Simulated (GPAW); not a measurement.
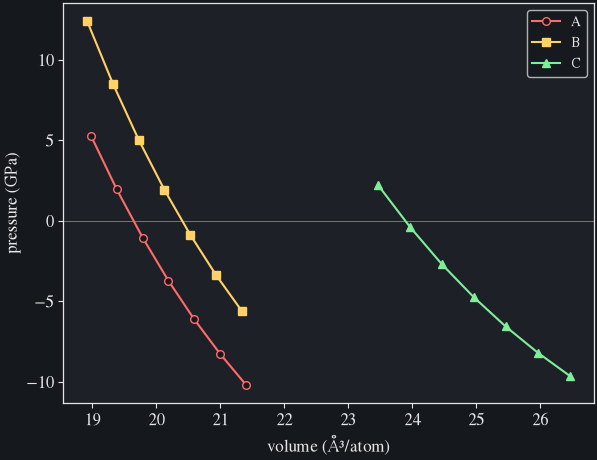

The figure shows the pressure against volume, with one curve for each compound, for MoSe₂, TaS₂ and Te₂Mo (all in space group P6_3/mmc (No. 194)). The labels are replaced by letters.

Computed with GPAW 26.7.0: PAW DFT in plane waves, on a grid or in atomic orbitals, no spin polarisation; energies at scaled volumes of the given cell, shape and fractions fixed, counted from the fit's minimum, third-order Birch-Murnaghan fit. Level: LDA.

| setting | value |
| --- | --- |
| occupations | Fermi–Dirac |
| smearing width | 0.05 eV |
| potentials | GPAW PAW data sets (gpaw data 1.2.1), other valence |
| wave cutoff | 600 eV |

Which letter stands for which compound?

Answer. A: TaS2; B: MoSe2; C: Te2Mo.

Keep in mind: coarse k mesh; the atomic fractions, and in a volume scan the shape, are frozen while scaling, which makes layered, chain and framework solids too stiff.

Timing: 3 timed runs behind this (LDA equation of state; inputs of 6 atoms) took 5.6 to 10 min of wall time each, on one thread of Arm Neoverse V1 or Arm Neoverse V2. The hosts were shared, so the times are rough.
